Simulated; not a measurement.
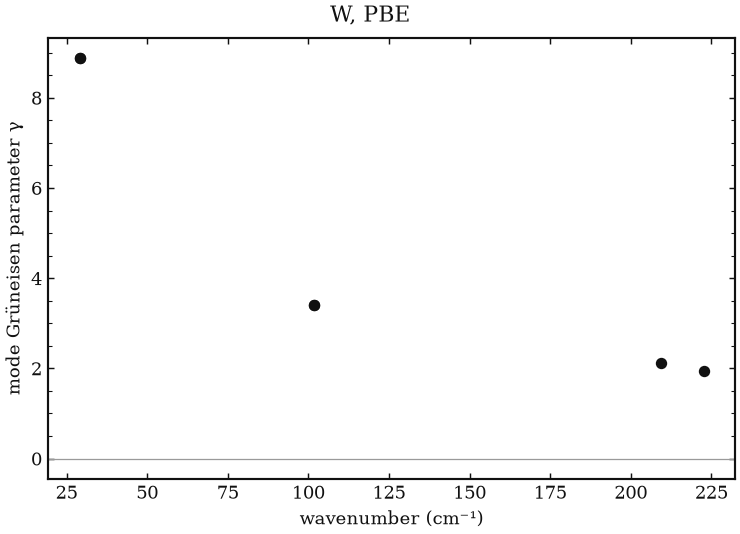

Computed with an electronic-structure code: mode Grüneisen parameters, minus d ln(frequency) over d ln(volume), from cells at 0.98 and 1.02 times the rest volume with shape and atoms relaxed, modes matched by rank; plane waves with PAW datasets, Γ-centred k mesh. Level: PBE, no spin polarisation.

wave cutoff 420 eV; k mesh 20×20×20; occupations Fermi–Dirac; smearing width 0.15 eV; phonon method linear response; q mesh 2×2×2.

Structure:
```
CELL_PARAMETERS angstrom
0.00000 2.01946 2.01946
2.01946 0.00000 2.01946
2.01946 2.01946 0.00000
ATOMIC_POSITIONS crystal
W 0.00000 0.00000 0.00000
```

Mode Grüneisen parameters against frequency for W, space group Fm-3m (No. 225).

They run from 1.95 to 8.89; none is negative, so every mode shown stiffens under compression.

Note: levels loosely converged; metal sensitive to the k mesh; vibrations at or below zero.

One of the inputs:
```
crystal:
  lattice:
    - [0.0, 2.0194583322, 2.0194583322]
    - [2.0194583322, 0.0, 2.0194583322]
    - [2.0194583322, 2.0194583322, 0.0]
  atoms:
    - { symbol: W, position: [0.0, 0.0, 0.0] }
basis:
  ecutwfc: 420
kpoints:
  mp_grid: { grid: [20, 20, 20] }
hamiltonian:
  xc: pbe
scf:
  occupations: { method: fermi_dirac, width: 0.15 }
output:
  eigenvalues: true
phonons:
  method: dfpt
  eigenvectors: true
  qmesh: [2, 2, 2]
  temperatures: { t_max: 1000, t_step: 100 }
  qpath:
    path:
      - [[0.0, 0.0, 0.0], [0.5, 0.0, 0.5], [0.625, 0.25, 0.625]]
      - [[0.375, 0.375, 0.75], [0.0, 0.0, 0.0], [0.5, 0.5, 0.5], [0.5, 0.25, 0.75], [0.5, 0.0, 0.5]]
    npoints: 8
```

Command:
```bash
dft run input.yaml --threads 1 --pin off --max-ram 3072MiB --backend cpu --events-out ev --progress --plain --runs-dir out
```

Wall-clock times: PBE single point (2 runs), 1.6 to 2.3 s each; PBE cell relaxation, 8.3 s; PBE phonon run (3 runs), 58 to 62 s each. They ran on one thread of Intel Xeon Platinum 8488C (Sapphire Rapids). Each time covers all that its run computed. The hosts were shared with other jobs. The program was a development build.
